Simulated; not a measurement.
Single-point calculation of P

P (P1, 4 atoms in the cell), computed with DFT PBEsol, scalar-relativistic, plane waves, PAW, no spin polarisation.

The structure derives from a Materials Project entry. It belongs to a series of runs on one base structure; here: atom 1 (P) moved by (-0.150, -0.300) A along x and y. Figures and captions count atoms from 1; the log counts them from 0 in places.

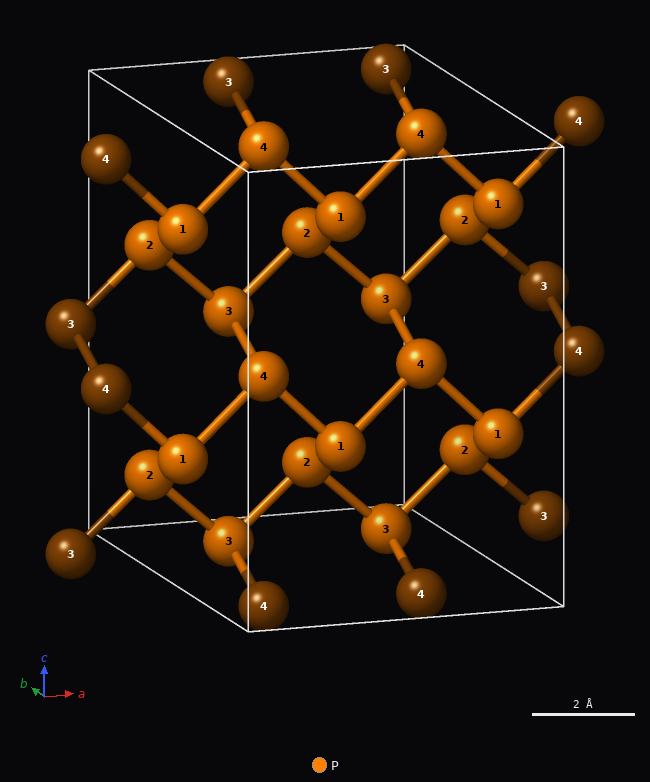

Figure 1. The input geometry (ball-and-stick view of the 2 × 2 repeat of the cell, with the vacuum cut short, seen slightly off an axis; neighbours outside the cell are drawn fainter; atoms are numbered from 1 in the order of the input).

### Input file
```yaml
crystal:
  lattice:
    - [3.28372772, 0.0, 0.0]
    - [0.0, 34.85703099, 0.0]
    - [0.0, 0.0, 4.63208471]
  atoms:
    - { symbol: P, position: [-0.0456797922, 0.961654845, 0.59215072] }
    - { symbol: P, position: [0.0, 0.02973857, 0.40784928] }
    - { symbol: P, position: [0.5, 0.02973857, 0.09215072] }
    - { symbol: P, position: [0.5, 0.97026143, 0.90784928] }
basis:
  ecutwfc: 420
kpoints:
  mp_grid: { grid: [8, 1, 6] }
hamiltonian:
  xc: pbesol
scf:
  occupations: { method: gaussian, width: 0.05 }
output:
  forces: true
  stress: true
  eigenvalues: true
  write_density: true
  write_potential: true
  elf: true
  volumetric_format: npy
```

Hardware: 1 thread of AMD EPYC (Zen 3), 189 GiB of memory available, shared host.

Launched with:
```bash
dft run input.yaml --threads 1 --pin off --max-ram 2560MiB --backend cpu --events-out ev --progress --plain --runs-dir out
```

### The program's output
```
Engine: dft, x86_64-unknown-linux-gnu
Pseudopotentials: kind: paw
Pseudopotential: P, paw, valence charge 5, recommended cutoff 420 eV (normal), P.paw
Functional definition: PBEsol
  exchange = pbesol_x
  correlation = pbesol_c
Crystal: 4 atoms, lattice volume = 530.193 Å³
Basis set: ecut = 420 eV, 10485 PW (Γ), exchange–correlation on 48×480×64 points (8 copies of the dense FFT grid, shifted against one another)
Bands: 14, of which v1, the nominal top of the filled ones, is band 10 counted from 1 (9 counted from 0)
Symmetry: 1 space group operations
Space group: P1 (ITA 1), of the structure as read, at distance tolerance 8.1e-5 Å
k-points: 26 of 48 (time reversal used)
Non-local potential: P, projectors of the file, l = 0: 2, l = 1: 2, l = 2: 2
PAW form: soft (Blöchl's): semilocal exchange-correlation on the pseudo side does not see the compensation charge
PAW frozen core: P, regenerated for the run's functional, and the local potential with it (the file was generated under x = pbe(κ = 0.804, μ = 0.2195149727645171), c = pbe(β = 0.06672455060314922))
PAW one-centre angular grid: P, 110 points (default); XC on 64 Gauss nodes
Initial density: superposition of atomic densities (neutral atoms: chi_scale 0, normalization atom), corrected by the library's trained network
Initial wavefunctions: pseudopotential atomic-orbital guess
Functional: x = pbesol(κ = 0.804, μ = 0.12345679012345678), c = pbesol(β = 0.046)
SCF iter   1: F=—  HF=-2959.485654 eV  |F-HF|=—  |Δ(HF+E_count)|=         —  Δρ=1.43e-3  dr2=1.59e-2  ethr=1.77e-3  ⟨swp⟩=12.2  Hψ=3676  notcnv=0
preconditioner: auto → Resta (q_TF=auto, 1.580 Å⁻¹)  ε∞=1.7  [insulator: Δε(μ)=0.407 eV  Ē_g=8.536 eV  σ=0.050 eV  W_gap=1.00  n_scr=34 (ndim 8)  ℏωp=7.2 eV  f_vac=0.800  D(μ)=0.00/eV (n_scr^D=0)  ε∞_Penn≈1.7  vacuum switching on, ρ_ref=5.3e-3 e/Å³]
SCF iter   2: F=—  HF=-2959.483973 eV  |F-HF|=—  |Δ(HF+E_count)|=   1.68e-3  Δρ=7.01e-4  dr2=6.59e-3  ethr=7.97e-5  ⟨swp⟩=3.1  Hψ=927  notcnv=0
SCF iter   3: F=—  HF=-2959.484964 eV  |F-HF|=—  |Δ(HF+E_count)|=   9.91e-4  Δρ=5.61e-4  dr2=1.37e-2  ethr=3.29e-5  ⟨swp⟩=2.6  Hψ=604  notcnv=0
SCF iter   4: F=—  HF=-2959.483524 eV  |F-HF|=—  |Δ(HF+E_count)|=   1.44e-3  Δρ=1.73e-4  dr2=2.79e-4  ethr=3.29e-5  ⟨swp⟩=2.2  Hψ=472  notcnv=0
SCF iter   5: F=—  HF=-2959.483556 eV  |F-HF|=—  |Δ(HF+E_count)|=   3.24e-5  Δρ=6.03e-5  dr2=1.35e-5  ethr=1.40e-6  ⟨swp⟩=2.8  Hψ=651  notcnv=0
SCF iter   6: F=—  HF=-2959.483591 eV  |F-HF|=—  |Δ(HF+E_count)|=   3.51e-5  Δρ=1.77e-5  dr2=1.93e-6  ethr=6.76e-8  ⟨swp⟩=2.6  Hψ=601  notcnv=0
SCF iter   7: F=—  HF=-2959.483593 eV  |F-HF|=—  |Δ(HF+E_count)|=   1.20e-6  Δρ=4.07e-6  dr2=1.35e-7  ethr=9.65e-9  ⟨swp⟩=2.9  Hψ=693  notcnv=0
SCF iter   8: F=-2959.483593 eV  HF=-2959.483593 eV  |F-HF|=1.29e-8  |Δ(HF+E_count)|=   7.32e-8  Δρ=1.30e-6  dr2=1.05e-8  ethr=5.00e-10  ⟨swp⟩=14.1  Hψ=3372  notcnv=0
SCF 1 converged in 8 iterations: F = -2959.483593 eV  dr2 = 1.05e-8
  greatest PAW one-centre occupation: 0.816 electrons in one spin orbital (limit 2), on the P atom at site 0 (counted from 0), in its partial waves of l = 0
```

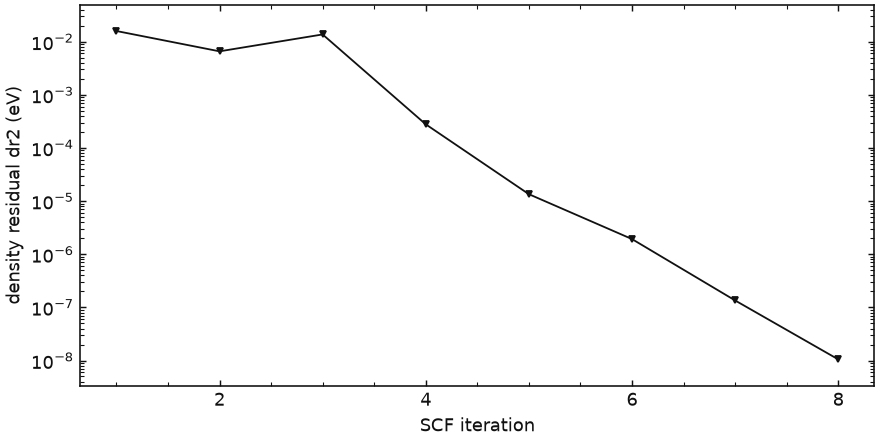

Figure 2. Convergence of the self-consistent field: density residual dr2 against the SCF iteration. The residual comes down, with one marked jump up, by a factor of about 2, at step 3.

```
SCF converged after 8 iterations
Free energy (F): -2959.483593 eV
Harris-Foulkes:  -2959.483593 eV  (|F-HF|=1.29e-8)
Internal energy: -2959.483593 eV  (E = F + TS)
E sigma→0 (E₀):  -2959.483593 eV
Fermi energy:    -3.084846 eV
--- Per-component energies (eV) ---
  E_band       = -187.013734
  E_kinetic    = 276.569481
  E_local      = -10880.301939  (includes V_loc(G=0)·N_el)
  E_nonlocal   = 136.156567
  E_hartree    = 5275.021664
  E_xc         = -241.154059
  E_vxc        = -238.956782  (∫ρ·V_xc dr)
  E_paw        = -2216.390927  (= ΣΔE_a)
  E_vpaw       = -30.527496  (= ΣTr[D̂ρ^β])
  E_aug_tail   = 0.000013  (compensation charges beyond the density's cutoff)
  E_ewald      = 4690.431223
  E_core_change = 0.184384  (= ΣΔE_core)
  E_smearing   = -0.000000  (= −TS)
  E_closure    = -0.000000  (closes the sum)
  Σ components = -2959.483593   (vs F -2959.483593, Δ=0.00e0)
--- Forces (eV/Å), atoms counted from 1 ---
  atom   1  P      1.54271019     1.62396103    -0.29032942
  atom   2  P     -0.13124367    -1.38233184     0.11463374
  atom   3  P     -0.08031166     0.35955542    -0.35995505
  atom   4  P     -1.33115658    -0.60120149     0.53564555
  max |Σ_I F_I| component: 1.69e-5 eV/Å
--- Stress (GPa, compression-positive) ---
       -0.276536      -0.272394      -0.548689
       -0.272394      -0.787998      -0.127376
       -0.548689      -0.127377      -0.273736
  P = ⅓ Tr σ = -0.4461 GPa (-4.461 kbar)
--- Band table (eV; the first three rows and the last of 26) ---
  k-point 0: bands = ["-18.0541", "-16.0276", "-12.0021", "-8.8395", "-8.1681", "-7.5209", "-6.3931", "-5.3188", "-4.8892", "-3.2895", "-2.8906", "-1.7360", "-0.8353", "0.5734"]
  k-point 1: bands = ["-17.9341", "-16.1443", "-12.1267", "-9.5765", "-7.7960", "-6.9202", "-6.2935", "-5.2147", "-4.6848", "-4.0213", "-2.0673", "-1.6617", "-1.0189", "0.4517"]
  k-point 2: bands = ["-17.5991", "-16.4977", "-12.1762", "-10.5817", "-7.2084", "-6.1217", "-5.7350", "-5.4103", "-5.2246", "-3.6118", "-1.5462", "-1.4096", "-1.0474", "0.3153"]
  k-point 25: bands = ["-15.2083", "-14.4603", "-13.5391", "-12.7659", "-8.5991", "-7.9465", "-7.7364", "-7.3957", "-4.7225", "-4.2619", "-1.7659", "-1.2684", "0.4168", "1.0826"]
```

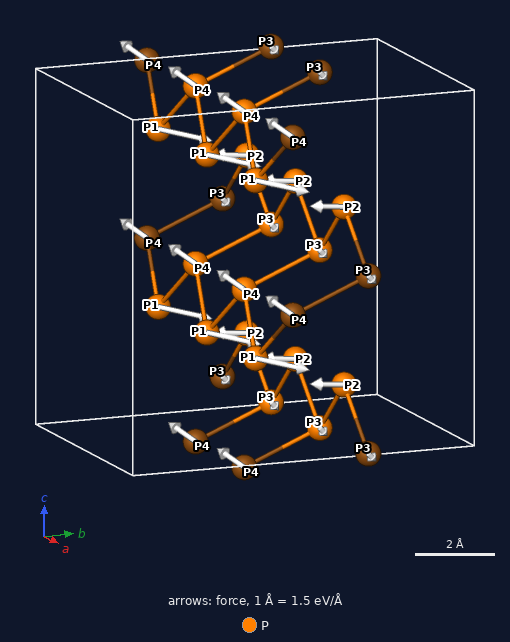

Figure 3. Forces on the atoms as white arrows (ball-and-stick view of the 2 × 2 repeat of the cell, with the vacuum cut short, seen slightly off an axis; neighbours outside the cell are drawn fainter; atoms are numbered from 1 in the order of the input). The largest act on P1 (2.26 eV/Å); P4 (1.56 eV/Å); P2 (1.39 eV/Å). The geometry is not a stationary point of this energy.

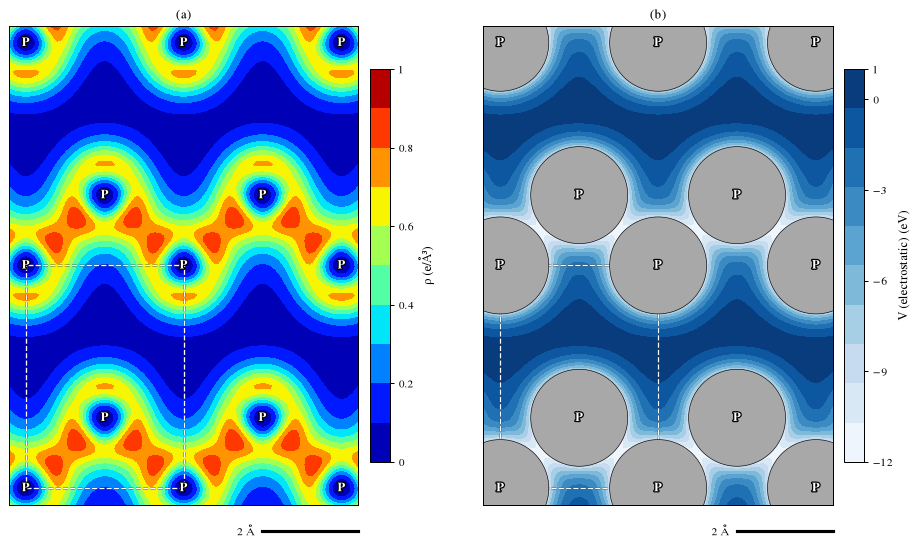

Figure 4. (a) valence electron density; (b) electrostatic potential energy of an electron on the (001) plane of the conventional cell. Grey discs, where drawn, cover atomic cores. The section cuts through P sites. P–P (2.20 Å): ρ is about 0.78 e/Å³ halfway, a local maximum along the line. Away from the nuclei the density in this plane falls to 0.04 e/Å³ at its lowest. Outside the cores the potential energy rises away from the atoms and is highest about 1.8 Å from the nearest atoms; outside the discs it spans about 12 eV, and its zero is arbitrary. In a PAW calculation such maps are meaningful between the atoms, not at the nuclei.

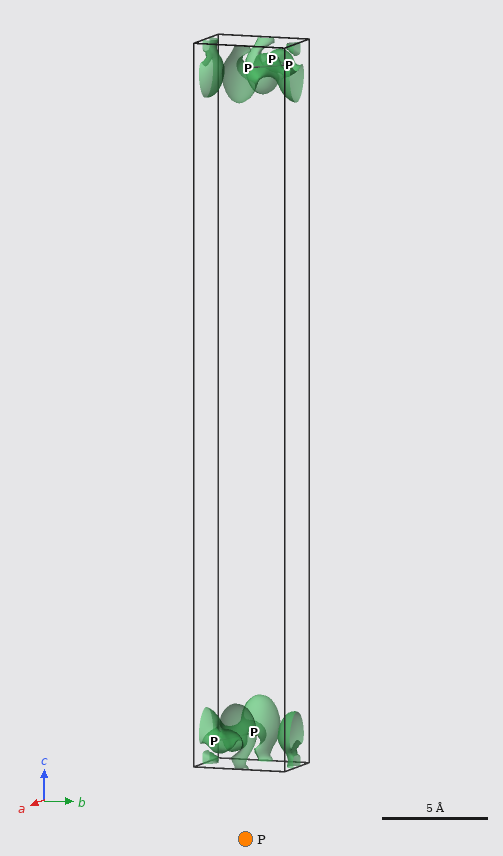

Figure 5. Isosurface of the electron localisation function at 0.75 (green), seen slightly off an axis. Only the valence region is drawn (cores and ρ < 0.01 e/Å³ removed). Sticks mark near contacts. The outline is the cell set on symmetry axes. Along the contacts the grid gives the following. P–P (2.11 Å): the ELF peaks at about 0.90 between the atoms (a covalent bond).

### Key numbers

| quantity | value |
| --- | --- |
| outcome | converged |
| space group (tolerance 0.01 Å) | P1 (1) |
| electrons treated | 20 |
| free energy | −2959.4836 eV |
| Fermi energy | −3.085 eV |
| gap on the k-point mesh | 0.39 eV |
| pressure | −0.45 GPa |
| largest force (length of the vector) | 2.259 eV/Å |
| wall time | 60 s |
| peak memory | 0.59 GiB |
